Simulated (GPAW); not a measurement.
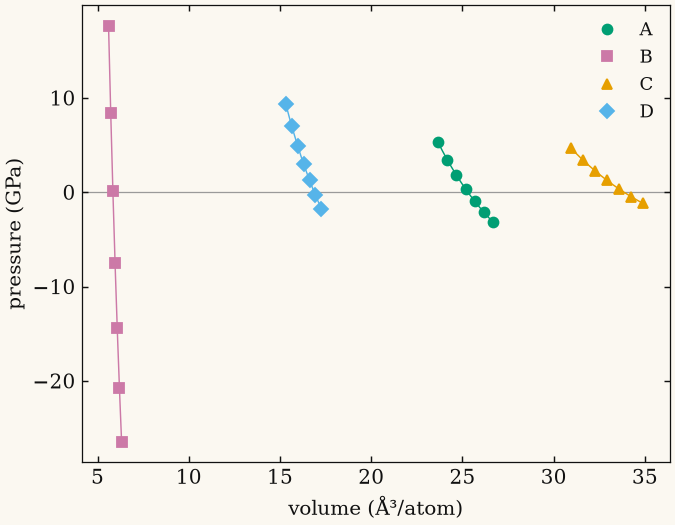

The plot gives the computed pressure against volume, with one curve for each compound, for BN, BeSe, CdTe and InP (all in space group F-43m (No. 216)). The labels are replaced by letters.

Computed with GPAW 26.7.0: PAW DFT in plane waves, on a grid or in atomic orbitals, no spin polarisation; energies at scaled volumes of the given cell, shape and fractions fixed, counted from the fit's minimum, third-order Birch-Murnaghan fit. Level: PBEsol.

occupations Fermi–Dirac; smearing width 0.05 eV; potentials PAW data sets made by gpaw setup for the functional.

Which letter stands for which compound?

Answer. A: InP; B: BN; C: CdTe; D: BeSe.

Run times: 4 timed runs behind this (PBEsol equation of state; inputs of 2 atoms) took 58 s to 1.7 min of wall time each, on one thread of various Arm Neoverse and Intel Xeon processors. The hosts were shared with other jobs.
